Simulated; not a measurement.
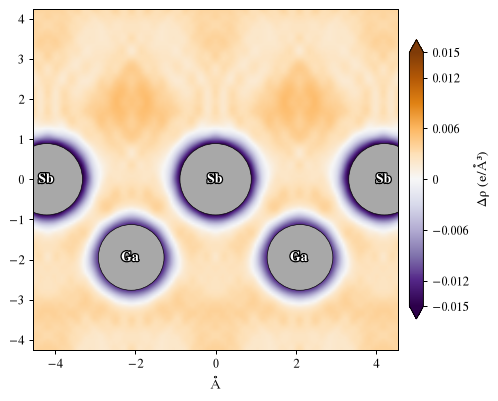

GaSb. Difference of the valence pseudo-densities of two functionals at the same geometry, on the (110) plane of the calculation cell: r2SCANH less B3LYP.

Space group I-4m2; a cell that goes back to a database of computed crystals (as listed there, or changed since), not necessarily the ambient phase.

Both computed with an electronic-structure code (plane waves, PAW), on the same k-point mesh. Grey discs cover the atomic cores.

```cif
data_structure
_symmetry_space_group_name_H-M 'P 1'
_symmetry_Int_Tables_number 1
_cell_length_a 4.2063
_cell_length_b 4.2063
_cell_length_c 4.2063
_cell_angle_alpha 98.222
_cell_angle_beta 98.222
_cell_angle_gamma 135.559
_cell_volume 48.24
loop_
_atom_site_label
_atom_site_type_symbol
_atom_site_fract_x
_atom_site_fract_y
_atom_site_fract_z
_atom_site_occupancy
Sb1 Sb 0.00000 0.00000 0.00000 1
Ga1 Ga 0.75000 0.25000 0.50000 1
```

Question: Where does the change of functional move the electrons?

Answer: Against B3LYP, r2SCANH gives less density around Sb (−0.008 e/Å³ on average at 1.0 Å from the nucleus), less density around Ga (−0.006 e/Å³ on average at 1.0 Å from the nucleus) and more density in the space between the atoms (+0.003 e/Å³ on average).

Wall times with 2 atoms in the input: B3LYP single point, 25 s on one NVIDIA H100 GPU, with 2 threads of AMD EPYC 7R13 (Zen 3); r2SCANh single point, 63 s on 2 threads of Intel Xeon Platinum 8259CL (Skylake/Cascade Lake). Each time covers all that its run computed. The hosts were shared with other jobs. The program was a development build.
